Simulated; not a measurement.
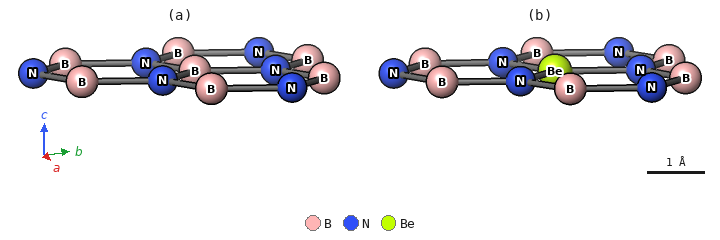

Left: perfect BN. Right: the same region with one point defect, after relaxing the atoms in a supercell of 48 sites. The picture is a ball-and-stick view of the atoms within 3.3 Å of one point, seen from a free direction.

Level of theory: DFT PBE, scalar-relativistic, plane waves, PAW. Settings: plane-wave cutoff 420 eV; k-point mesh 2 × 2 × 2; occupations gaussian; smearing width 0.01 eV; no spin polarisation. The cell is small and the k-mesh coarse, so the numbers are rough. A uniform background neutralises the charged cell. The axes drawn are those of the host's conventional cell.

### What kind of defect was made?

A boron atom is replaced by beryllium.

The charge state of the cell is −1.

### How does the lattice respond?

In the host the B atom has 3 N at 1.45 Å; the Be atom ends with 3 N at 1.55 Å. Of the host's atoms, a nitrogen atom moves furthest from its site, by 0.10 Å.

Wall-clock times with 48 atoms in the input, where recorded: PBE single point, 3.9 s; PBE relaxation, 23 s. They ran on 4 threads of Arm Neoverse V2. The times give a sense of scale, and aren't a controlled comparison. The machines were shared, and the program was a development build.
